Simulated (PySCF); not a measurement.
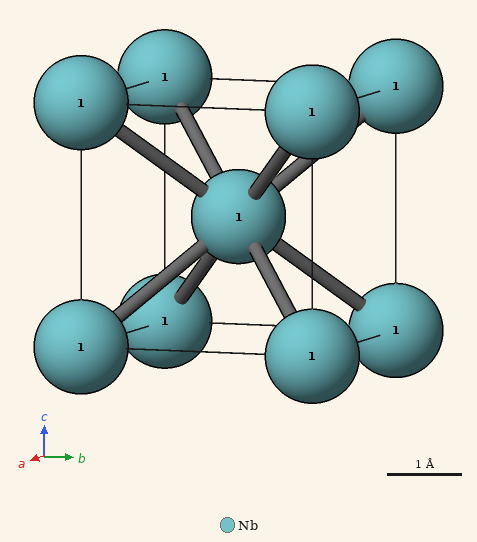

*The input geometry (ball-and-stick view of the cell 2 times as large as that of the calculation, set on its symmetry axes, seen slightly off an axis; atoms are numbered from 1 in the order of the input). An atom can appear more than once, as a periodic image.*

Near neighbours in the periodic cell (some may lie outside the picture): Nb has 8 Nb at 2.88 Å.

# Run report: Nb, band-structure run

Nb (1 atom in the cell), computed with Kohn-Sham DFT of a periodic cell in Gaussian orbitals, SCAN, DZVP-MOLOPT-SR/GTH-PBE, no spin polarisation (PySCF 2.14.0).

The structure derives from an entry of the Crystallography Open Database. It belongs to a series of runs on one base structure; here: functional = SCAN.

### Output
```
UserWarning: Electron number 13 and spin 0 are not consistent in cell

  warnings.warn('Electron number %d and spin %d are not consistent '
Discarded 0 diffused primitive functions, 0 contracted functions
time reversal: False
k-points in IBZ                         weights
  0:  0.000000,  0.000000,  0.000000    1/8
  1:  0.500000,  0.500000,  0.000000    6/8
  2:  0.500000,  0.500000,  0.500000    1/8

******** <class 'pyscf.pbc.scf.smearing.SmearingKsymAdaptedKRKS'> ********
method = SmearingKsymAdaptedKRKS
initial guess = minao
damping factor = 0
level_shift factor = 0
DIIS = <class 'pyscf.scf.diis.CDIIS'>
diis_start_cycle = 1
diis_space = 8
diis_damp = 0
SCF conv_tol = 1e-07
SCF conv_tol_grad = None
SCF max_cycles = 60
direct_scf = True
direct_scf_tol = 1e-13

******** PBC SCF flags ********
N kpts (BZ) = 8
N kpts (IBZ) = 3
Exchange divergence treatment (exxdiv) = ewald
    madelung (= occupied orbital energy shift) = 0.28934153771113225
    Total energy shift due to Ewald probe charge = -1/2 * Nelec*madelung = -1.88071999512
DF object = <pyscf.pbc.df.fft.FFTDF object>
XC functionals = scan
small_rho_cutoff = 0
Uniform grid, mesh = [27 27 27]
Set gradient conv threshold to 0.000316228
nelec by numeric integration = 12.999999999999723
init E= -57.5273262781221
    sigma = 0.00183747  Optimized mu = 0.730459587241  entropy = 0.954771255568
nelec by numeric integration = 13.000000000000016
    Total E(T) = -57.1561217863437  Free energy = -57.1578761498826  E0 = -57.1569989681132
cycle= 1 E= -57.1561217863437  delta_E= 0.371  |g|= 0.0565  |ddm|= 5.17
    sigma = 0.00183747  Optimized mu = 0.722278570944  entropy = 0.954771252443
nelec by numeric integration = 13.000000000000004
    Total E(T) = -57.1564179292304  Free energy = -57.1581722927636  E0 = -57.157295110997
cycle= 2 E= -57.1564179292304  delta_E= -0.000296  |g|= 0.00908  |ddm|= 0.331
    sigma = 0.00183747  Optimized mu = 0.722305779013  entropy = 0.954771252444
nelec by numeric integration = 13.000000000000016
    Total E(T) = -57.1564302446913  Free energy = -57.1581846082245  E0 = -57.1573074264579
cycle= 3 E= -57.1564302446913  delta_E= -1.23e-05  |g|= 0.00376  |ddm|= 0.0703
    sigma = 0.00183747  Optimized mu = 0.722100004741  entropy = 0.954771252444
nelec by numeric integration = 12.999999999999998
    Total E(T) = -57.1564324746606  Free energy = -57.1581868381938  E0 = -57.1573096564272
cycle= 4 E= -57.1564324746606  delta_E= -2.23e-06  |g|= 1.21e-05  |ddm|= 0.0223
    sigma = 0.00183747  Optimized mu = 0.722099202297  entropy = 0.954771252444
nelec by numeric integration = 13.000000000000004
    Total E(T) = -57.1564324746847  Free energy = -57.158186838218  E0 = -57.1573096564513
cycle= 5 E= -57.1564324746847  delta_E= -2.42e-11  |g|= 3.16e-07  |ddm|= 3.89e-05
    sigma = 0.00183747  Optimized mu = 0.722099138629  entropy = 0.954771252444
```

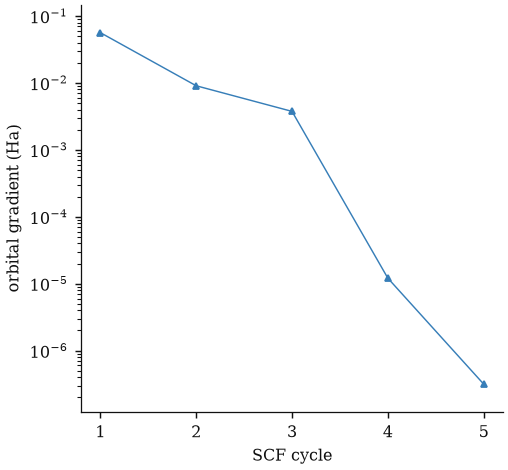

*Convergence of the self-consistent field: orbital gradient against the SCF cycle.*

The residual falls at every step.

```
nelec by numeric integration = 12.999999999999998
    Total E(T) = -57.1564324746847  Free energy = -57.1581868382179  E0 = -57.1573096564513
Extra cycle  E= -57.1564324746847  delta_E= 2.84e-14  |g|= 7.83e-09  |ddm|= 8.49e-07
converged SCF energy = -57.1564324746847
levels (eV)
k  0.0000  0.0000  0.0000   -40.407 -13.616 -13.616 -13.616 11.125 18.126 18.126 18.126 21.530 21.530 35.857 35.857
k  0.5000  0.5000  0.0000   -40.173 -14.978 -14.044 -13.624 13.748 15.967 19.684 21.397 22.142 24.362 30.151 32.549
k  0.5000  0.5000  0.5000   -40.007 -14.549 -14.549 -14.549 13.944 13.944 23.581 23.581 23.581 27.638 27.638 27.638
Mulliken charges [0.]
nelec by numeric integration = 12.999999999999998
k  0.0000  0.0000  0.0000    -40.407  -13.616  -13.616  -13.616   11.125   18.126   18.126   18.126   21.530   21.530   35.857   35.857   35.857
k  0.0625 -0.0625  0.0625    -40.390  -13.693  -13.650  -13.650   11.458   18.085   18.085   18.276   21.024   21.684   36.149   36.637   36.637
k  0.1250 -0.1250  0.1250    -40.341  -13.891  -13.747  -13.747   12.377   18.052   18.052   18.721   19.774   22.079   36.758   38.642   38.642
k  0.1875 -0.1875  0.1875    -40.271  -14.135  -13.896  -13.896   13.648   18.206   18.206   18.257   19.433   22.506   37.309   39.148   40.010
k  0.2500 -0.2500  0.2500    -40.192  -14.349  -14.073  -14.073   14.835   16.802   18.694   18.694   20.365   22.768   37.754   38.022   38.022
k  0.3125 -0.3125  0.3125    -40.117  -14.486  -14.254  -14.254   15.297   15.584   19.593   19.593   21.428   23.289   34.881   34.881   38.207
k  0.3750 -0.3750  0.3750    -40.058  -14.543  -14.408  -14.408   14.681   14.862   20.912   20.912   22.473   24.701   31.770   31.770   38.669
k  0.4375 -0.4375  0.4375    -40.020  -14.552  -14.512  -14.512   14.129   14.214   22.525   22.525   23.274   26.627   29.057   29.057   39.026
k  0.5000 -0.5000  0.5000    -40.007  -14.549  -14.549  -14.549   13.944   13.944   23.581   23.581   23.581   27.638   27.638   27.638   39.160
k  0.4000 -0.4000  0.5000    -40.023  -14.592  -14.503  -14.465   14.199   14.269   21.976   22.176   23.651   27.389   28.319   29.239   39.234
k  0.3000 -0.3000  0.5000    -40.065  -14.701  -14.380  -14.242   14.758   15.206   19.597   20.118   23.838   26.615   29.010   31.704   38.665
k  0.2000 -0.2000  0.5000    -40.116  -14.834  -14.224  -13.956   14.780   16.651   17.648   19.537   24.079   25.237   29.566   33.966   36.534
k  0.1000 -0.1000  0.5000    -40.157  -14.939  -14.094  -13.717   14.095   16.398   18.419   20.609   23.428   24.282   29.985   33.906   35.680
k  0.0000  0.0000  0.5000    -40.173  -14.978  -14.044  -13.624   13.748   15.967   19.684   21.397   22.142   24.362   30.151   32.549   36.349
k  0.0000  0.0000  0.4000    -40.195  -14.856  -14.005  -13.623   13.821   16.133   18.789   21.360   21.998   23.391   31.479   33.254   37.857
k  0.0000  0.0000  0.3000    -40.255  -14.530  -13.900  -13.621   13.631   16.598   17.676   21.028   21.472   21.726   34.516   34.960   41.357
k  0.0000  0.0000  0.2000    -40.327  -14.110  -13.768  -13.618   12.616   17.250   17.704   19.706   20.814   21.552   36.360   37.036   39.553
k  0.0000  0.0000  0.1000    -40.385  -13.756  -13.658  -13.617   11.545   17.864   18.043   18.533   21.165   21.519   36.218   36.666   36.858
k  0.0000  0.0000  0.0000    -40.407  -13.616  -13.616  -13.616   11.125   18.126   18.126   18.126   21.530   21.530   35.857   35.857   35.857
k  0.0312  0.0312  0.0312    -40.394  -13.707  -13.625  -13.625   11.375   18.001   18.001   18.410   21.411   21.411   36.119   36.388   36.388
k  0.0625  0.0625  0.0625    -40.358  -13.945  -13.654  -13.654   12.067   17.620   17.620   19.263   21.246   21.246   36.906   37.265   37.265
k  0.0938  0.0938  0.0938    -40.307  -14.246  -13.706  -13.706   13.065   17.065   17.065   20.670   21.266   21.266   37.029   37.029   38.227
k  0.1250  0.1250  0.1250    -40.253  -14.514  -13.785  -13.785   14.214   16.528   16.528   21.470   21.470   22.552   35.673   35.673   37.439
k  0.1562  0.1562  0.1562    -40.206  -14.672  -13.893  -13.893   15.360   16.168   16.168   21.753   21.753   24.713   33.702   34.083   34.083
k  0.1875  0.1875  0.1875    -40.174  -14.681  -14.023  -14.023   16.045   16.045   16.286   22.013   22.013   26.775   30.884   32.661   32.661
k  0.2188  0.2188  0.2188    -40.158  -14.544  -14.165  -14.165   16.141   16.141   16.675   22.190   22.190   28.037   29.656   31.464   31.464
k  0.2500  0.2500  0.2500    -40.155  -14.305  -14.305  -14.305   16.381   16.381   16.381   22.254   22.254   28.286   30.456   30.456   30.456
k  0.2812  0.1562  0.2812    -40.155  -14.427  -14.427  -14.041   15.767   16.641   16.641   22.180   22.180   28.235   29.673   29.673   33.184
k  0.3125  0.0625  0.3125    -40.151  -14.519  -14.519  -13.843   15.353   16.763   16.763   21.963   21.963   28.339   29.246   29.246   36.623
k  0.3438 -0.0312  0.3438    -40.137  -14.576  -14.576  -13.782   15.486   16.585   16.585   21.739   21.739   28.566   29.196   29.196   39.778
k  0.3750 -0.1250  0.3750    -40.111  -14.598  -14.598  -13.872   16.048   16.048   16.317   21.751   21.751   28.821   29.268   29.268   40.718
k  0.4062 -0.2188  0.4062    -40.076  -14.594  -14.594  -14.073   15.306   15.306   17.838   22.088   22.088   29.021   29.107   29.107   39.884
k  0.4375 -0.3125  0.4375    -40.042  -14.575  -14.575  -14.304   14.603   14.603   19.920   22.664   22.664   28.595   28.595   28.992   39.547
k  0.4688 -0.4062  0.4688    -40.016  -14.557  -14.557  -14.483   14.116   14.116   22.233   23.282   23.282   27.955   27.955   28.380   39.295
k  0.5000 -0.5000  0.5000    -40.007  -14.549  -14.549  -14.549   13.944   13.944   23.581   23.581   23.581   27.638   27.638   27.638   39.160
k  0.2500  0.2500  0.2500    -40.155  -14.305  -14.305  -14.305   16.381   16.381   16.381   22.254   22.254   28.286   30.456   30.456   30.456
k  0.1875  0.1875  0.3125    -40.157  -14.564  -14.267  -14.045   15.916   15.993   17.085   22.103   22.237   28.316   28.563   31.979   32.090
k  0.1250  0.1250  0.3750    -40.164  -14.782  -14.175  -13.824   14.926   15.881   18.059   21.780   22.197   26.690   28.940   32.961   34.506
k  0.0625  0.0625  0.4375    -40.170  -14.927  -14.083  -13.676   14.072   15.926   19.117   21.502   22.158   25.097   29.764   32.816   36.042
k  0.0000  0.0000  0.5000    -40.173  -14.978  -14.044  -13.624   13.748   15.967   19.684   21.397   22.142   24.362   30.151   32.549   36.349
```

The run was set up as follows.

### Input
```python
import json
import numpy as np
from pyscf.pbc import gto, scf, dft, df

cell = gto.Cell()
cell.basis = 'DZVP-MOLOPT-SR-GTH-q13'
cell.pseudo = 'GTH-PBE-q13'
cell.fromfile('Nb.xyz')
cell.ke_cutoff = 103  # hartree
cell.exp_to_discard = 0.02
cell.precision = 1e-08
cell.space_group_symmetry = True
cell.symmorphic = False
cell.max_memory = 5880  # MB
cell.verbose = 4
cell.build()

res = {}
kpts = cell.make_kpts([2, 2, 2], space_group_symmetry=True, time_reversal_symmetry=True)
cell.space_group_symmetry = False  # the mesh holds the operations; no search on the supercells of the integral code
mf = dft.KRKS(cell, kpts, xc='scan')
mf = mf.multigrid_numint()
mf = mf.smearing(sigma=0.00183747, method='fermi')  # hartree
mf.conv_tol = 1e-07
mf.max_cycle = 60

mf.kernel()
res.update(converged=bool(mf.converged), e_tot=mf.e_tot, nelec=cell.nelectron, nao=cell.nao, mesh=list(map(int, cell.mesh)), a=cell.lattice_vectors().tolist(), coords=cell.atom_coords().tolist(),
           mo_energy=[np.real(x).tolist() for x in mf.mo_energy], mo_occ=[np.real(x).tolist() for x in mf.mo_occ])
res.update(e_free=mf.e_free, e_zero=mf.e_zero)
res.update(kpts=kpts.kpts_scaled_ibz.tolist(), weights=kpts.weights_ibz.tolist())
res['parts'] = {k: float(np.real(v)) for k, v in mf.scf_summary.items() if np.isscalar(v)}
json.dump(res, open('results.json', 'w'))
if not mf.converged:
    raise SystemExit('SCF not converged')

print('levels (eV)')
for i, kp in enumerate(res['kpts'][:40]):
    print('k %7.4f %7.4f %7.4f  ' % tuple(kp), ' '.join('%.3f' % (x * 27.211386) for x in res['mo_energy'][i][:12]))

mf = mf.to_khf()  # unfold to the whole mesh
kpts = mf.kpts
# Mulliken populations
dm, s = np.asarray(mf.make_rdm1()), np.asarray(mf.get_ovlp())
sites = cell.aoslice_by_atom()[:, 2:]
tot = np.einsum('kij,kji->i', dm, s).real / len(kpts)
res['mulliken'] = [cell.atom_charge(i) - tot[a0:a1].sum() for i, (a0, a1) in enumerate(sites)]
print('Mulliken charges', np.round(res['mulliken'], 5))

scaled = np.array([[0.0, 0.0, 0.0], [0.0625, -0.0625, 0.0625], [0.125, -0.125, 0.125], [0.1875, -0.1875, 0.1875], [0.25, -0.25, 0.25], [0.3125, -0.3125, 0.3125], [0.375, -0.375, 0.375], [0.4375, -0.4375, 0.4375], [0.5, -0.5, 0.5], [0.4, -0.4, 0.5], [0.3, -0.3, 0.5], [0.2, -0.2, 0.5], [0.1, -0.1, 0.5], [0.0, 0.0, 0.5], [0.0, 0.0, 0.4], [0.0, 0.0, 0.3], [0.0, 0.0, 0.2], [0.0, 0.0, 0.1], [0.0, 0.0, 0.0], [0.03125, 0.03125, 0.03125], [0.0625, 0.0625, 0.0625], [0.09375, 0.09375, 0.09375], [0.125, 0.125, 0.125], [0.15625, 0.15625, 0.15625], [0.1875, 0.1875, 0.1875], [0.21875, 0.21875, 0.21875], [0.25, 0.25, 0.25], [0.28125, 0.15625, 0.28125], [0.3125, 0.0625, 0.3125], [0.34375, -0.03125, 0.34375], [0.375, -0.125, 0.375], [0.40625, -0.21875, 0.40625], [0.4375, -0.3125, 0.4375], [0.46875, -0.40625, 0.46875], [0.5, -0.5, 0.5], [0.25, 0.25, 0.25], [0.1875, 0.1875, 0.3125], [0.125, 0.125, 0.375], [0.0625, 0.0625, 0.4375], [0.0, 0.0, 0.5]])  # GHNGPH,PN
e_kn = mf.get_bands(cell.get_abs_kpts(scaled))[0]
res.update(band_k=np.asarray(scaled).tolist(), bands=np.asarray(e_kn).real.tolist())
for kp, e in zip(scaled, np.asarray(e_kn).real):
    print('k %7.4f %7.4f %7.4f  ' % tuple(kp), ' '.join('%8.3f' % (x * 27.211386) for x in e[:13]))
res['done'] = True
json.dump(res, open('results.json', 'w'))
```

### File Nb.xyz
```
1
Lattice="-1.6639500000 1.6639500000 1.6639500000 1.6639500000 -1.6639500000 1.6639500000 1.6639500000 1.6639500000 -1.6639500000" Properties=species:S:1:pos:R:3 pbc="T T T"
Nb     0.0000000000      0.0000000000      0.0000000000
```

Launched with:
```bash
OMP_NUM_THREADS=4 python -u run.py > log
```

### Key numbers

| quantity | value |
| --- | --- |
| outcome | converged |
| space group (tolerance 0.01 Å) | Im-3m (229) |
| electrons treated | 13 |
| free energy | −1555.3535 eV |
| total energy | −1555.3058 eV |
| Fermi energy | 19.649 eV |
| gap on the k-point mesh | none (metallic) |
| hardware | 4 threads of AMD EPYC (Zen 3), 189 GiB of memory available, shared host |
| wall time | 4.4 min (CPU time 12 min) |
| peak memory | 5.6 GiB |

### Remarks

Points of doubt noted for this run: coarse mesh. The k-point mesh may be coarse for a cell of this size, so the results may not be converged.
